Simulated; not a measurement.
```xyz
2
Lattice="1.9000 -1.9000 0.0000 1.9000 1.9000 0.0000 0.0000 0.0000 3.5185" Properties=species:S:1:pos:R:3 pbc="T T T"
Ni    0.0000    0.0000    0.0000
Ni    1.9000    0.0000    1.7593
```

Space group I4/mmm; changed on purpose from its base cell (strain +0.080 along x and y, +0.000 along z, atoms carried along); computed pressure about −21 GPa in this cell; spin-polarised.

Level of theory: DFT PBE, scalar-relativistic, plane waves, PAW.

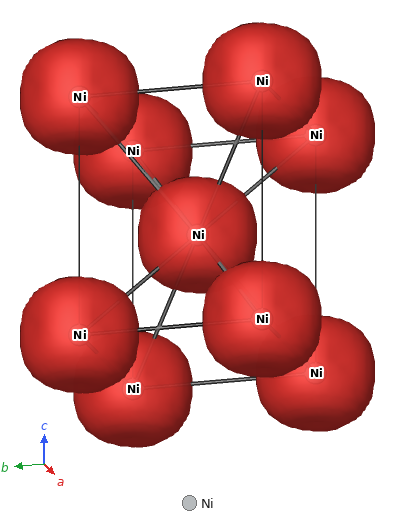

Ni. Isosurfaces of the spin density at +0.03 (red) and −0.03 e/Å³ (blue), seen at an oblique angle. Sticks mark near contacts.

In a PAW calculation such maps are meaningful between the atoms, not at the nuclei.

**Describe the spin distribution.**

The largest spin moments sit on Ni: +0.7 μB (×2) in one cell of 2 atoms: parallel main moments, as the calculation's own cell holds one site of this kind. The cell of the calculation (1 atoms) carries 0.7 μB of net spin moment. Only one sign reaches the isovalue.

Time and hardware: the PBE single point behind this needed 43 s (wall time) on 2 threads of Intel Xeon at 2.7 GHz, with a peak memory of 0.91 GiB. The host was shared, so the time is rough. The program was a development build.
